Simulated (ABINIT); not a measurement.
**Positron calculation of Ta2CS2 (part 1 of 2)**

The run: positron calculation of Ta2CS2 (5 atoms in the cell). Method and program: Kohn-Sham DFT of a periodic cell, PBE, JTH PAW PBE v2.0, no spin polarisation (ABINIT 10.8.3).

The structure derives from a Materials Project entry.

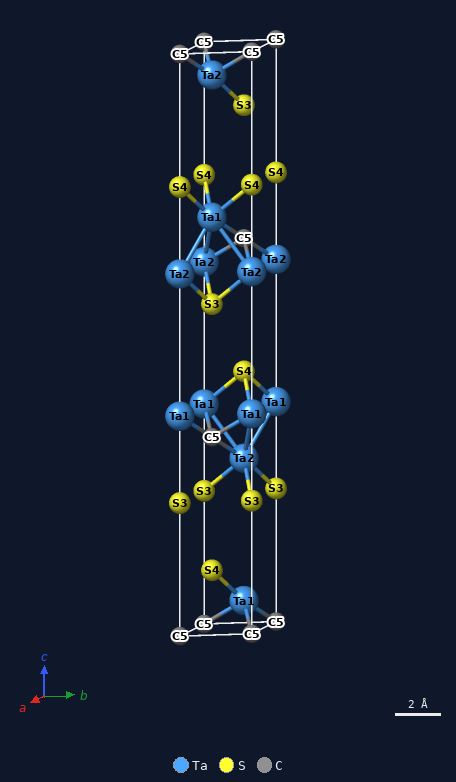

The structure as given in the input (ball-and-stick view of the cell 3 times as large as that of the calculation, set on its symmetry axes, seen slightly off an axis; atoms are numbered from 1 in the order of the input).

The input
```
ndtset 2

pp_dirpath "./"
pseudos "Ta.GGA_PBE-JTH.xml, S.GGA_PBE-JTH.xml, C.GGA_PBE-JTH.xml"

acell 17.1318349494 17.1318349494 17.1318349493
rprim
     0.1813326621     0.1046924613     0.9778332957
    -0.1813326621     0.1046924613     0.9778332957
     0.0000000000    -0.2093849226     0.9778332957
ntypat 3
znucl 73 16 6
natom 5
typat 1 1 2 2 3
xred
   0.3778369000   0.3778369000   0.3778369000
   0.6221631000   0.6221631000   0.6221631000
   0.2285780400   0.2285780400   0.2285780400
   0.7714219600   0.7714219600   0.7714219600
            0.0            0.0            0.0

ecut 16.0
pawecutdg 32.0

ixc 11

nstep 80

iomode 3
prteig 0
prtebands 0
prtwf 0

kptopt1 1
ngkpt1 6 6 6
nshiftk1 1
shiftk1 0.0 0.0 0.0
nband1 26
occopt1 3
tsmear1 0.05 eV
tolvrs1 1.0e-10
prtden1 1

positron2 1
ixcpositron2 11
getden2 1
kptopt2 0
nkpt2 1
kpt2 0.0 0.0 0.0
nband2 1
occopt2 2
occ2 1.0
posocc2 1.0
toldfe2 1.0e-7
nline2 10
nnsclo2 2
optforces2 0
optstress2 0
prtden2 0
```

Launch command:
```bash
abinit run.abi > log 2>&1
```

The program's output
```
.Version 10.8.3 of ABINIT
 DATASET    1 : space group R-3 m (#166); Bravais hR (rhombohedral)
================================================================================
 Values of the parameters that define the memory need for DATASET  1.
     intxc =       0    ionmov =       0      iscf =      17    lmnmax =      18
     lnmax =       6     mgfft =      64  mpssoang =       3    mqgrid =    3001
     natom =       5  nloc_mem =       2    nspden =       1   nspinor =       1
    nsppol =       1      nsym =      12    n1xccc =       1    ntypat =       3
    occopt =       3   xclevel =       2
       mpw =        1743          nfft =      262144          nkpt =          32
 PAW method is used; the additional fine FFT grid is defined by:
   mgfftf=        90    nfftf =    729000
================================================================================
================================================================================

 DATASET    2 : space group R-3 m (#166); Bravais hR (rhombohedral)
================================================================================
 Values of the parameters that define the memory need for DATASET  2.
     intxc =       0    ionmov =       0      iscf =      17    lmnmax =      18
     lnmax =       6     mgfft =      64  mpssoang =       3    mqgrid =    3001
     natom =       5  nloc_mem =       2    nspden =       1   nspinor =       1
    nsppol =       1      nsym =      12    n1xccc =       1    ntypat =       3
    occopt =       2   xclevel =       2
       mpw =         862          nfft =      262144          nkpt =           1
 PAW method is used; the additional fine FFT grid is defined by:
   mgfftf=        90    nfftf =    729000
================================================================================
================================================================================

--------------------------------------------------------------------------------
------------- Echo of variables that govern the present computation ------------
--------------------------------------------------------------------------------
 -outvars: echo values of preprocessed input variables --------
            acell      1.7131834949E+01  1.7131834949E+01  1.7131834949E+01 Bohr
              amu      1.80947900E+02  3.20660000E+01  1.20110000E+01
             ecut      1.60000000E+01 Hartree
           getden1          0
           getden2          1
              ixc          11
      ixcpositron1          1
      ixcpositron2         11
           jdtset        1    2
           kptopt1          1
           kptopt2          0
         kptrlatt        6    0    0      0    6    0      0    0    6
          kptrlen1     3.72787349E+01
          kptrlen2     3.00000000E+01
            natom           5
            nband1         26
            nband2          1
           ndtset           2
            ngfft          64      64      64
          ngfftdg          90      90      90
             nkpt1         32
             nkpt2          1
            nline1          4
            nline2         10
           nnsclo1          0
           nnsclo2          2
            nstep          80
             nsym          12
           ntypat           3
           occopt1          3
           occopt2          2
        optforces1          2
        optforces2          0
        optstress1          1
        optstress2          0
        pawecutdg      3.20000000E+01 Hartree
         positron1          0
         positron2          1
           prtden1          1
           prtden2          0
        prtebands           0
           prteig           0
            prtwf           0
            rprim      1.8133266210E-01  1.0469246130E-01  9.7783329570E-01
                      -1.8133266210E-01  1.0469246130E-01  9.7783329570E-01
                       0.0000000000E+00 -2.0938492260E-01  9.7783329570E-01
           shiftk1     0.00000000E+00  0.00000000E+00  0.00000000E+00
           shiftk2     5.00000000E-01  5.00000000E-01  5.00000000E-01
          spgroup         166
           toldfe1     0.00000000E+00 Hartree
           toldfe2     1.00000000E-07 Hartree
           tolvrs1     1.00000000E-10
           tolvrs2     0.00000000E+00
           tsmear1     1.83746611E-03 Hartree
           tsmear2     1.00000000E-02 Hartree
            typat      1  1  2  2  3
           useylm           1
           xangst      3.8874184250E-17  4.1867238280E-12  1.0048366329E+01
                       2.6136811141E-17  6.8937448811E-12  1.6546088392E+01
                      -7.0028238738E-17  2.5327330542E-12  6.0789083349E+00
                      -9.3100690923E-17  8.5476587130E-12  2.0515546386E+01
                       0.0000000000E+00  0.0000000000E+00  0.0000000000E+00
            xcart      7.3461561601E-17  7.9117613998E-12  1.8988660374E+01
                       4.9391414861E-17  1.3027289807E-11  3.1267575516E+01
                      -1.3233419230E-16  4.7861718224E-12  1.1487471897E+01
                      -1.7593480798E-16  1.6152733985E-11  3.8768763992E+01
                       0.0000000000E+00  0.0000000000E+00  0.0000000000E+00
             xred      3.7783690000E-01  3.7783690000E-01  3.7783690000E-01
                       6.2216310000E-01  6.2216310000E-01  6.2216310000E-01
                       2.2857804000E-01  2.2857804000E-01  2.2857804000E-01
                       7.7142196000E-01  7.7142196000E-01  7.7142196000E-01
                       0.0000000000E+00  0.0000000000E+00  0.0000000000E+00
            znucl       73.00000   16.00000    6.00000

================================================================================

 chkinp: Checking input parameters for consistency, jdtset=   1.

 chkinp: Checking input parameters for consistency, jdtset=   2.

================================================================================
== DATASET  1 ==================================================================

--- !DatasetInfo
iteration_state: {dtset: 1, }
dimensions: {natom: 5, nkpt: 32, mband: 26, nsppol: 1, nspinor: 1, nspden: 1, mpw: 1743, }
cutoff_energies: {ecut:  16.0, pawecutdg:  32.0, }
electrons: {nelect:   4.20000000E+01, charge:   0.00000000E+00, occopt:   3.00000000E+00, tsmear:   1.83746611E-03, }
meta: {optdriver: 0, ionmov: 0, optcell: 0, iscf: 17, paral_kgb: 0, }
...

 Exchange-correlation functional for the present dataset will be:
  GGA: Perdew-Burke-Ernzerhof functional - ixc=11
  J.P.Perdew, K.Burke, M.Ernzerhof, PRL 77, 3865 (1996)

 Real(R)+Recip(G) space primitive vectors, cartesian coordinates (Bohr,Bohr^-1):
 R(1)=  3.1065612  1.7935740 16.7520786  G(1)=  0.1609497  0.0929243  0.0198980
 R(2)= -3.1065612  1.7935740 16.7520786  G(2)= -0.1609497  0.0929243  0.0198980
 R(3)=  0.0000000 -3.5871479 16.7520786  G(3)=  0.0000000 -0.1858487  0.0198980
 Unit cell volume ucvol=  5.6004015E+02 bohr^3
 Angles (23,13,12)=  2.08947865E+01  2.08947865E+01  2.08947865E+01 degrees

 Coarse grid specifications (used for wave-functions):

 getcut: wavevector=  0.0000  0.0000  0.0000  ngfft=  64  64  64
         ecut(hartree)=     16.000   => boxcut(ratio)=   2.07480

 Fine grid specifications (used for densities):

 getcut: wavevector=  0.0000  0.0000  0.0000  ngfft=  90  90  90
         ecut(hartree)=     32.000   => boxcut(ratio)=   2.06301

--- Pseudopotential description ------------------------------------------------
- pspini: atom type   1  psp file is ./Ta.GGA_PBE-JTH.xml
 Pseudopotential format is: paw10
 basis_size (lnmax)=  6 (lmn_size= 18), orbitals=   0   0   1   1   2   2
 Spheres core radius: rc_sph= 2.41973345
 Shapefunction is SIN type: shapef(r)=[sin(pi*r/rshp)/(pi*r/rshp)]**2
 Radius for shape functions =  2.11065461
 Compensation charge density is not taken into account in XC energy/potential

- pspini: atom type   2  psp file is ./S.GGA_PBE-JTH.xml
 Pseudopotential format is: paw10
 basis_size (lnmax)=  4 (lmn_size=  8), orbitals=   0   0   1   1
 Spheres core radius: rc_sph= 1.90380259
 Shapefunction is SIN type: shapef(r)=[sin(pi*r/rshp)/(pi*r/rshp)]**2
 Radius for shape functions =  1.40128485
 Compensation charge density is not taken into account in XC energy/potential

- pspini: atom type   3  psp file is ./C.GGA_PBE-JTH.xml
 Pseudopotential format is: paw10
 basis_size (lnmax)=  4 (lmn_size=  8), orbitals=   0   0   1   1
 Spheres core radius: rc_sph= 1.50736703
 Shapefunction is SIN type: shapef(r)=[sin(pi*r/rshp)/(pi*r/rshp)]**2
 Radius for shape functions =  1.30052589
 Compensation charge density is not taken into account in XC energy/potential

   6.91581221E+03                                ecore*ucvol(ha*bohr**3)
--------------------------------------------------------------------------------

================================================================================

--- !BeginCycle
iteration_state: {dtset: 1, }
solver: {iscf: 17, nstep: 80, nline: 4, wfoptalg: 10, }
tolerances: {tolvrs: 1.00E-10, }
...

     iter   Etot(hartree)      deltaE(h)  residm     nres2
 ETOT  1  -142.64584581558    -1.426E+02 2.060E+00 6.321E+01
 ETOT  2  -144.53667688254    -1.891E+00 4.576E-02 3.910E+01
 ETOT  3  -144.50791493670     2.876E-02 1.562E-02 7.140E+00
 ETOT  4  -144.50802612400    -1.112E-04 6.319E-03 1.356E+00
 ETOT  5  -144.50778380408     2.423E-04 1.550E-02 7.731E-01
 ETOT  6  -144.50753637204     2.474E-04 4.054E-03 3.020E-01
 ETOT  7  -144.50744324900     9.312E-05 2.729E-03 1.914E-02
 ETOT  8  -144.50745136395    -8.115E-06 3.709E-03 4.367E-03
 ETOT  9  -144.50745656704    -5.203E-06 5.564E-03 1.942E-03
 ETOT 10  -144.50745590565     6.614E-07 2.209E-03 8.225E-05
 ETOT 11  -144.50745626395    -3.583E-07 1.616E-03 9.969E-06
 ETOT 12  -144.50745626988    -5.934E-09 2.747E-03 1.243E-06
 ETOT 13  -144.50745627082    -9.347E-10 3.062E-03 4.181E-07
 ETOT 14  -144.50745627123    -4.096E-10 2.857E-03 2.262E-08
 ETOT 15  -144.50745627130    -7.179E-11 1.750E-03 3.188E-09
 ETOT 16  -144.50745627128     1.785E-11 9.737E-04 2.803E-10
 ETOT 17  -144.50745627128     3.467E-12 4.041E-04 7.980E-11

 At SCF step   17       nres2   =  7.98E-11 < tolvrs=  1.00E-10 =>converged.

 Cartesian components of stress tensor (hartree/bohr^3)
  sigma(1 1)= -1.49622350E-05  sigma(3 2)= -4.08687175E-13
  sigma(2 2)= -1.49622448E-05  sigma(3 1)=  0.00000000E+00
  sigma(3 3)= -6.74025438E-05  sigma(2 1)=  0.00000000E+00

--- !ResultsGS
iteration_state: {dtset: 1, }
comment   : Summary of ground state results
lattice_vectors:
- [  3.1065612,   1.7935740,  16.7520786, ]
- [ -3.1065612,   1.7935740,  16.7520786, ]
- [  0.0000000,  -3.5871479,  16.7520786, ]
lattice_lengths: [  17.13183,   17.13183,   17.13183, ]
lattice_angles: [ 20.895,  20.895,  20.895, ] # degrees, (23, 13, 12)
lattice_volume:   5.6004015E+02
convergence: {deltae:  3.467E-12, res2:  7.980E-11, residm:  4.041E-04, diffor: null, }
etotal    :  -1.44507456E+02
entropy   :   0.00000000E+00
fermie    :   1.44412550E-01
cartesian_stress_tensor: # hartree/bohr^3
- [ -1.49622350E-05,   0.00000000E+00,   0.00000000E+00, ]
- [  0.00000000E+00,  -1.49622448E-05,  -4.08687175E-13, ]
- [  0.00000000E+00,  -4.08687175E-13,  -6.74025438E-05, ]
pressure_GPa:   9.5449E-01
xred      :
- [  3.7784E-01,   3.7784E-01,   3.7784E-01, Ta]
- [  6.2216E-01,   6.2216E-01,   6.2216E-01, Ta]
- [  2.2858E-01,   2.2858E-01,   2.2858E-01,  S]
- [  7.7142E-01,   7.7142E-01,   7.7142E-01,  S]
- [  0.0000E+00,   0.0000E+00,   0.0000E+00,  C]
cartesian_forces: # hartree/bohr
- [  1.27194065E-19,   7.43960884E-14,  -4.09372222E-03, ]
- [ -1.36758890E-18,  -7.43988456E-14,   4.09372222E-03, ]
- [ -1.23356131E-18,   8.43390531E-14,  -4.64065501E-03, ]
- [  2.22679182E-18,  -8.43374964E-14,   4.64065501E-03, ]
- [  2.47164322E-19,   1.20055633E-18,  -3.46944695E-19, ]
force_length_stats: {min:   1.27389024E-18, max:   4.64065501E-03, mean:   3.49375089E-03, }
...

 Integrated electronic density in atomic spheres:
 ------------------------------------------------
 Atom  Sphere_radius  Integrated_density
    1        2.41973         10.61314812
    2        2.41973         10.61314812
    3        1.90380          3.61175607
    4        1.90380          3.61175607
    5        1.50737          2.45814277

================================================================================

 ----iterations are completed or convergence reached----

 Mean square residual over all n,k,spin=   11.990E-07; max=  40.414E-05
 reduced coordinates (array xred) for    5 atoms
       0.377836900000      0.377836900000      0.377836900000
       0.622163100000      0.622163100000      0.622163100000
       0.228578040000      0.228578040000      0.228578040000
       0.771421960000      0.771421960000      0.771421960000
       0.000000000000      0.000000000000      0.000000000000
 rms dE/dt=  6.5564E-02; max dE/dt=  7.7741E-02; dE/dt below (all hartree)
    1       0.068578356446      0.068578356446      0.068578356446
    2      -0.068578356446     -0.068578356446     -0.068578356446
    3       0.077740617681      0.077740617681      0.077740617681
    4      -0.077740617681     -0.077740617681     -0.077740617681
    5       0.000000000000      0.000000000000      0.000000000000

 cartesian coordinates (angstrom) at end:
    1      0.00000000000000     0.00000000000419    10.04836632882059
    2      0.00000000000000     0.00000000000689    16.54608839177602
    3     -0.00000000000000     0.00000000000253     6.07890833490272
    4     -0.00000000000000     0.00000000000855    20.51554638569388
    5      0.00000000000000     0.00000000000000     0.00000000000000
```

Run time: the ABINIT run behind this (5 atoms in its input) took 5.1 min on one thread of Arm Neoverse V1. The host was shared, so the time is rough.
